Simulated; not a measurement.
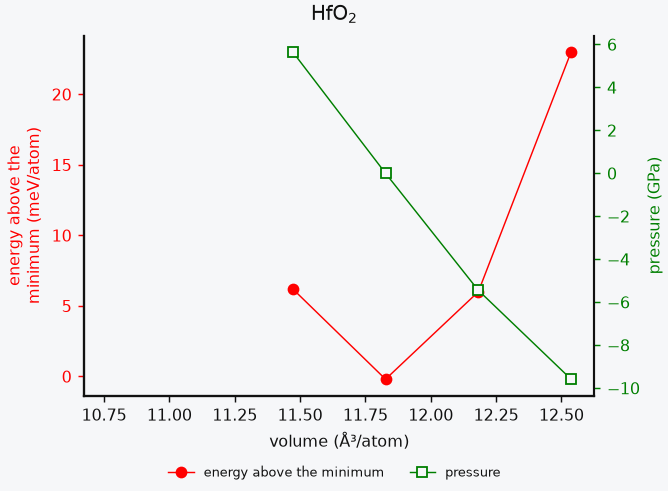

The plot gives the computed energy above the minimum and pressure against volume for HfO₂, space group P2_1/c (No. 14).

Cell as given: a = 5.161 Å, b = 5.212 Å, c = 5.352 Å, α = 90.00°, β = 99.65°, γ = 90.00°; 12 atoms.

Calculation: third-order Birch-Murnaghan fit to density functional energies at scaled volumes of the given relaxed cell, shape and atoms relaxed at each volume; energies count from the fitted minimum; plane waves with PAW datasets, Γ-centred k mesh. Level: PBE, no spin polarisation.

wave cutoff 420 eV; k mesh 6×6×6; occupations Gaussian; smearing width 0.02 eV.

The points at volume 10.763 Å³/atom and 11.117 Å³/atom are left out of the plot. What values does the calculation give there?

```tsv
volume (Å³/atom)	energy above the minimum (meV/atom)	pressure (GPa)
10.763	54.1	16.35
11.117	24.2	10.76
```

Keep in mind: pressure derivative unusual.

Run times: 4 of the runs behind this (inputs of 12 atoms) took 1.8 to 4.8 min of wall time each, on 2 to 4 threads of various AMD EPYC, Arm Neoverse and Intel Xeon processors. The hosts were shared with other jobs. The program was a development build.
